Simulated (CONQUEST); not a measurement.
Run report: WS$_{2}$, single-point calculation at one volume of an equation of state

WS$_{2}$ (12 atoms in the cell), computed with Kohn-Sham DFT of a periodic cell, LDA, PseudoDojo NC LDA, no spin polarisation (CONQUEST 1.3).

The structure derives from an entry of the Crystallography Open Database. It belongs to a series of runs on one base structure; here: volume scaled by 1.02.

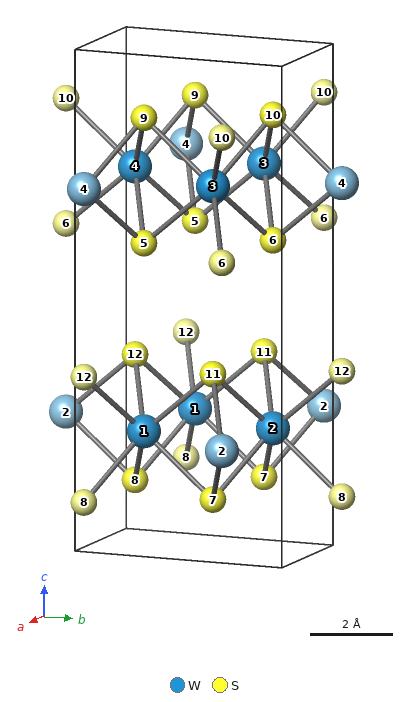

**Figure 1.** The structure (ball-and-stick view of the cell of the calculation, seen slightly off an axis; neighbours outside the cell are drawn fainter; atoms are numbered from 1 in the order of the input). Near neighbours in the crystal (not all of them lie inside the picture): W has 6 S at 2.43 Å; S has 3 W at 2.43 Å.

**Key numbers**

```tsv
quantity	value
outcome	converged
space group (tolerance 0.01 Å)	P6₃/mmc (194)
electrons treated	104
free energy	−10678.8669 eV
Fermi energy	−4.995 eV
gap on the k-point mesh	1.05 eV
pressure	−5.93 GPa
largest force (length of the vector)	0.273 eV/Å
hardware	1 thread of Intel Xeon (Granite Rapids), 32 GiB of memory available, shared host
wall time	4.3 min
peak memory	1.7 GiB
```

Spin–orbit coupling is left out, which matters for W. The cell is under a tension of 5.9 GPa at this level, so it is not at its volume of zero pressure.

**Input file**
```
IO.Title WS2
IO.Coordinates coords.dat
IO.FractionalAtomicCoords T
IO.Iprint 2
IO.Iprint_init 1
General.NumberOfSpecies 2
General.PseudopotentialType hamann
AtomMove.TypeOfRun static
AtomMove.FullStress T
Grid.PointsAlongX 32
Grid.PointsAlongY 60
Grid.PointsAlongZ 120
DM.SolutionMethod diagon
Diag.MPMesh T
Diag.GammaCentred T
Diag.MPMeshX 8
Diag.MPMeshY 5
Diag.MPMeshZ 3
Diag.kT 0.00183747
minE.SCTolerance 1e-6
SC.MaxIters 100
IO.AtomChargeOutput T
SC.KerkerPreCondition T
SC.KerkerFactor 0.3
SC.LinearMixingFactor 0.3
%block ChemicalSpeciesLabel
1 183.850 W
2 32.070 S
%endblock
```

Launched with:
```bash
OMP_NUM_THREADS=1 Conquest
```

**What the program printed**
```
Simulation cell dimensions:     6.0491 a0 x    10.4774 a0 x    23.7780 a0

      Atomic coordinates (a0)
         Atom         X         Y         Z  Species
            1    0.0000    3.4925    5.9445        1
            2    3.0246    8.7312    5.9445        1
            3    0.0000    6.9849   17.8335        1
            4    3.0246    1.7462   17.8335        1
            5    0.0000    3.4925   14.8613        2
            6    3.0246    8.7312   14.8613        2
            7    0.0000    6.9849    2.9723        2
            8    3.0246    1.7462    2.9723        2
            9    0.0000    3.4925   20.8058        2
           10    3.0246    8.7312   20.8058        2
           11    0.0000    6.9849    8.9168        2
           12    3.0246    1.7462    8.9168        2

         Monkhorst-Pack mesh:   8 x   5 x   3 gamma-centred
        This calculation includes non-local pseudopotentials,
         with a maximum core radius of      7.87260436

    Job title: WS2
    Job to be run: static calculation

    Ground state search:
      Support functions represented with PAO basis
      1:1 PAO to SF mapping
      Non-spin-polarised electrons
      Solving for the K matrix using diagonalisation
      Using Fermi-Dirac smearing

    Integration grid size:     32 x   60 x  120

    Integration grid spacing:  0.189 a0 x 0.175 a0 x 0.198 a0

    Number of species:  2
    --------------------------------------------------------
    |   #  mass (au)  Charge (e)  SF Rad (a0)  NSF  Label  |
    --------------------------------------------------------
    |   1    183.850      14.000        8.124   19  W      |
    |   2     32.070       6.000        6.341   13  S      |
    --------------------------------------------------------
          SCF tolerance:                 0.00000100
          SCF iterations:               100

    LibXC version:  6. 2. 2
    Using the LDA functional Slater exchange
    Using the LDA functional Perdew & Wang

           radial cut-off to be used is taken to be max PAO cut-off radius for this species:    7.872604

           greatest ang. mom. for making density from PAOs:  2

           radial cut-off to be used is taken to be max PAO cut-off radius for this species:    6.083497

           greatest ang. mom. for making density from PAOs:  2
    Minimum blocs/proc is     3600. Maximum blocs/proc is     3600
    set_atom_dens: In set_atomic_density, electrons :     104.000000000000
 matrix_size & matrix_size_padH =          180         180

    Screened ion int: energy:    -279.040746372043 Ha

    new_SC_potl: Starting.  Tolerance:  0.10000E-05

    PulayMixSC: Starting Pulay mixing, A_up =  0.300 A_dn =  0.300
    PulayMixSC: Spin non-polarised calculation.
    PulayMixSC: with Kerker preconditioning, q0 =  0.300
          Harris-Foulkes Energy            :      -392.481263763137804 Ha
          (TS=0 as O(N) or entropic contribution is negligible)
          DFT Total Energy                 :      -392.374281077848650 Ha
          Total number of electrons        :       104.000000000001975
    PulayMixSC: Pulay iteration     1 residual:              0.15309E-02
          Harris-Foulkes Energy            :      -392.463934549223154 Ha
          (TS=0 as O(N) or entropic contribution is negligible)
          DFT Total Energy                 :      -392.409101887448060 Ha
          Total number of electrons        :       104.000030979661531
    PulayMixSC: Pulay iteration     2 residual:              0.11648E-02
          Harris-Foulkes Energy            :      -392.443557184780445 Ha
          (TS=0 as O(N) or entropic contribution is negligible)
          DFT Total Energy                 :      -392.434188547793156 Ha
          Total number of electrons        :       104.000114078149650
    PulayMixSC: Pulay iteration     3 residual:              0.33386E-03
          Harris-Foulkes Energy            :      -392.441794260329345 Ha
          (TS=0 as O(N) or entropic contribution is negligible)
          DFT Total Energy                 :      -392.440470701989625 Ha
          Total number of electrons        :       104.000095701863884
    PulayMixSC: Pulay iteration     4 residual:              0.16263E-03
          Harris-Foulkes Energy            :      -392.441474293172519 Ha
          (TS=0 as O(N) or entropic contribution is negligible)
          DFT Total Energy                 :      -392.440045324319954 Ha
          Total number of electrons        :       104.000107446130855
    PulayMixSC: Pulay iteration     5 residual:              0.90512E-04
          Harris-Foulkes Energy            :      -392.441186703317101 Ha
          (TS=0 as O(N) or entropic contribution is negligible)
          DFT Total Energy                 :      -392.440903801660284 Ha
          Total number of electrons        :       104.000103326349802
    PulayMixSC: Pulay iteration     6 residual:              0.39873E-04
          Harris-Foulkes Energy            :      -392.441156869191786 Ha
          (TS=0 as O(N) or entropic contribution is negligible)
          DFT Total Energy                 :      -392.440944183700140 Ha
          Total number of electrons        :       104.000106389560386
    PulayMixSC: Pulay iteration     7 residual:              0.36871E-04
          Harris-Foulkes Energy            :      -392.441124294038673 Ha
          (TS=0 as O(N) or entropic contribution is negligible)
          DFT Total Energy                 :      -392.441104621104841 Ha
          Total number of electrons        :       104.000104766499533
    PulayMixSC: Pulay iteration     8 residual:              0.13084E-04
          Harris-Foulkes Energy            :      -392.441123033124768 Ha
          (TS=0 as O(N) or entropic contribution is negligible)
          DFT Total Energy                 :      -392.441111341058161 Ha
          Total number of electrons        :       104.000104372754464
    PulayMixSC: Pulay iteration     9 residual:              0.11057E-04
          Harris-Foulkes Energy            :      -392.441122088361567 Ha
          (TS=0 as O(N) or entropic contribution is negligible)
          DFT Total Energy                 :      -392.441116134356776 Ha
          Total number of electrons        :       104.000103929928528
    PulayMixSC: Pulay iteration    10 residual:              0.89973E-05
          Harris-Foulkes Energy            :      -392.441120318811841 Ha
          (TS=0 as O(N) or entropic contribution is negligible)
          DFT Total Energy                 :      -392.441119573754577 Ha
          Total number of electrons        :       104.000103568618442
    PulayMixSC: Pulay iteration    11 residual:              0.29865E-05
          Harris-Foulkes Energy            :      -392.441120129473234 Ha
          (TS=0 as O(N) or entropic contribution is negligible)
          DFT Total Energy                 :      -392.441119798044838 Ha
          Total number of electrons        :       104.000103701826632
    PulayMixSC: Pulay iteration    12 residual:              0.25326E-05
          Harris-Foulkes Energy            :      -392.441120005479149 Ha
          (TS=0 as O(N) or entropic contribution is negligible)
          DFT Total Energy                 :      -392.441119895535053 Ha
          Total number of electrons        :       104.000103867956312
    PulayMixSC: Pulay iteration    13 residual:              0.18573E-05
          Harris-Foulkes Energy            :      -392.441119988808623 Ha
          (TS=0 as O(N) or entropic contribution is negligible)
          DFT Total Energy                 :      -392.441119888853962 Ha
          Total number of electrons        :       104.000103868605137
    PulayMixSC: Pulay iteration    14 residual:              0.11713E-05
          Harris-Foulkes Energy            :      -392.441119968783823 Ha
          (TS=0 as O(N) or entropic contribution is negligible)
          DFT Total Energy                 :      -392.441119961673905 Ha
          Total number of electrons        :       104.000103822704219
    PulayMixSC: Pulay iteration    15 residual:              0.32752E-06
    PulayMixSC: Reached SCF tolerance of  0.32752E-06 after     15 iterations
      | Number of electrons      =       104.000104
      |* band energy as 2Tr[K.H] =       -93.115023126240999 Ha
      |  screened ion-ion energy =      -279.040746372043088 Ha
      |  Ha correction           =         0.867797663072544 Ha
      |  XC correction           =       -21.153157578944430 Ha
      |* Harris-Foulkes energy   =      -392.441119968783823 Ha
      |* DFT total energy        =      -392.441119961673905 Ha
      |  estimated accuracy      =        -0.000000007109918 Ha

    force: Forces on atoms (Ha/a0)
    force:  Atom   X              Y              Z
    force:     1  -0.0000000019  -0.0000296814  -0.0000000000
    force:     2  -0.0000000019  -0.0000296814  -0.0000000000
    force:     3  -0.0000000020   0.0000296854  -0.0000000000
    force:     4  -0.0000000021   0.0000296815   0.0000000000
    force:     5   0.0000000002   0.0001075818   0.0053032501
    force:     6   0.0000000002   0.0001075818   0.0053032501
    force:     7  -0.0000000003  -0.0001075816   0.0053032501
    force:     8  -0.0000000003  -0.0001075818   0.0053032501
    force:     9   0.0000000002   0.0001075818  -0.0053032501
    force:    10   0.0000000002   0.0001075818  -0.0053032501
    force:    11  -0.0000000003  -0.0001075816  -0.0053032501
    force:    12  -0.0000000003  -0.0001075818  -0.0053032501

    force: Maximum force :        0.00530325(Ha/a0) on atom         6 in z direction
    force: Force Residual:        0.00433101 Ha/a0
    force: Total stress:          6.72588029    -0.00000006     0.00000000 GPa
                            -0.00000010     6.61397632     0.00000000
                            -0.00000000     0.00000000     4.44990033
    force: Average pressure:     -5.92991898 GPa

    force: Finished force
    get_E_and_F: Change in energy during last step of electronic optimisation:  0.20025E-07

    BIBLIOGRAPHY: Please consider citing the following references in the conquest.bib file

    CONQUEST:         Bowler2002pt, Miyazaki2004, Nakata2020
    Basis:            Bowler2019
    DM:               Bowler:2006xr
    Pseudopotentials: Hamann2013, Bowler2019
    XC references from LibXC:
      P. A. M. Dirac.,  Math. Proc. Cambridge Philos. Soc. 26, 376 (1930)
```

**File coords.dat**
```
    6.0491271174     0.0000000000     0.0000000000
    0.0000000000    10.4773955087     0.0000000000
    0.0000000000     0.0000000000    23.7780153987
12
  0.0000000000   0.3333333330   0.2500000000 1 T T T
  0.5000000000   0.8333333330   0.2500000000 1 T T T
  0.0000000000   0.6666666670   0.7500000000 1 T T T
  0.5000000000   0.1666666670   0.7500000000 1 T T T
  0.0000000000   0.3333333330   0.6250000000 2 T T T
  0.5000000000   0.8333333330   0.6250000000 2 T T T
  0.0000000000   0.6666666670   0.1250000000 2 T T T
  0.5000000000   0.1666666670   0.1250000000 2 T T T
  0.0000000000   0.3333333330   0.8750000000 2 T T T
  0.5000000000   0.8333333330   0.8750000000 2 T T T
  0.0000000000   0.6666666670   0.3750000000 2 T T T
  0.5000000000   0.1666666670   0.3750000000 2 T T T
```

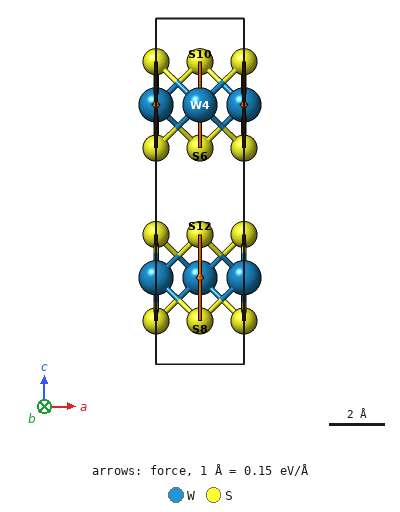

**Figure 2.** Forces on the atoms as orange arrows (ball-and-stick view of the cell of the calculation, along the b axis; atoms are numbered from 1 in the order of the input); the smallest are left out. The largest act on all 8 S atoms (0.27 eV/Å). The geometry is not a stationary point of this energy.

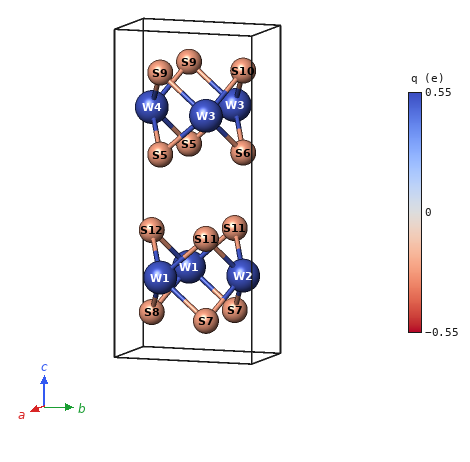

**Figure 3.** Mulliken charges, as the colour of each atom (ball-and-stick view of the cell of the calculation, seen slightly off an axis; atoms are numbered from 1 in the order of the input). By element: W +0.52 and S −0.26 e.
